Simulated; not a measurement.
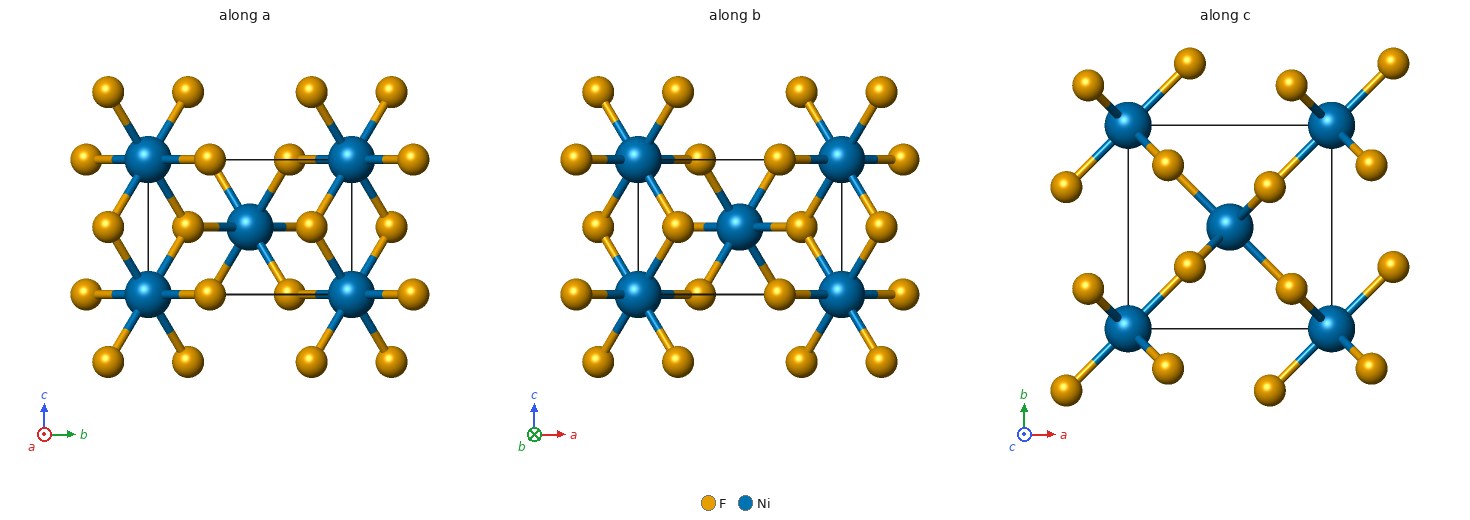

The image is a ball-and-stick drawing of a crystal, viewed along the a axis, along the b axis and along the c axis. The conventional unit cell is outlined; an atom on or near a face, edge or corner is repeated at each equivalent position. A few atoms beyond the faces are included.

Bond cut-offs: F–Ni up to 2.35 Å (cut-off distances).

The composition is NiF2.

Question: To which structure type does it belong?

Answer: Rutile.

Question: Give the coordination environment of Ni.

Answer: Each Ni has six F in a distorted octahedral arrangement.

Question: How many neighbours does F have, and of what kind?

Answer: Each F has three Ni.

Question: What is the topology of the bonding, in broad terms?

Answer: The bonds build a three-dimensional framework.

About the cell: it is a structure as deposited in the Crystallography Open Database, scaled to 102.0 % of the listed volume, and it is unrelaxed. A calculation with the program used it as input.

Time and hardware: the run behind this (6 atoms in its input) took 1.9 min on one thread (processor not recorded). The program was a development build.
